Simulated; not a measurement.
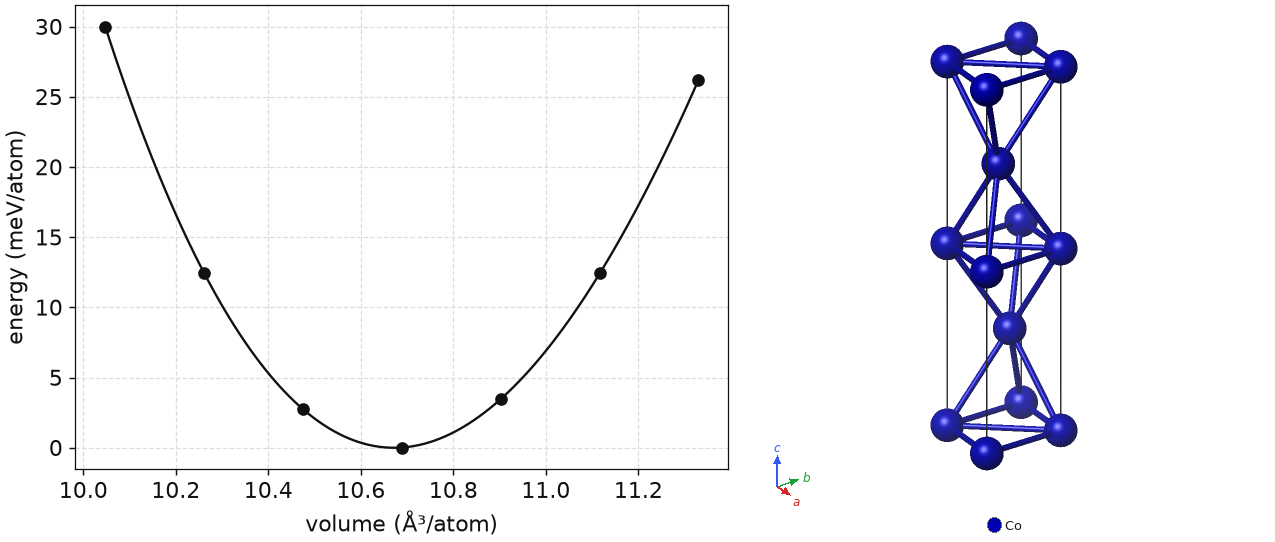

The plot gives the computed energy against volume for Co, space group P6_3/mmc (No. 194). The conventional cell is drawn beside the plot.

Cell as given: a = 2.471 Å, b = 2.471 Å, c = 8.088 Å, α = 90.00°, β = 90.00°, γ = 120.00°; 4 atoms.

Calculation: plane-wave DFT, collinear spins; energies at scaled volumes of the given cell, shape and fractions fixed, counted from the fit's minimum, third-order Birch-Murnaghan fit. Level: r2SCAN, collinear spin.

k mesh 12×12×4; occupations Fermi–Dirac; smearing width 0.05 eV; potentials built-in PAW; wave cutoff 500 eV; density cutoff 2000 eV.

> Give the fitted equation-of-state parameters.

A third-order Birch–Murnaghan fit gives V0 = 10.67 Å³/atom, B0 = 233 GPa and B′ = 5.0.

Keep in mind: state may lie high; the atomic fractions, and in a volume scan the shape, are frozen while scaling, which makes layered, chain and framework solids too stiff.

Run time: the r2SCAN equation of state behind this (4 atoms in its input) took 6.8 min (wall time) on 2 threads of Arm Neoverse N1. The host was shared, and the program was a development build.
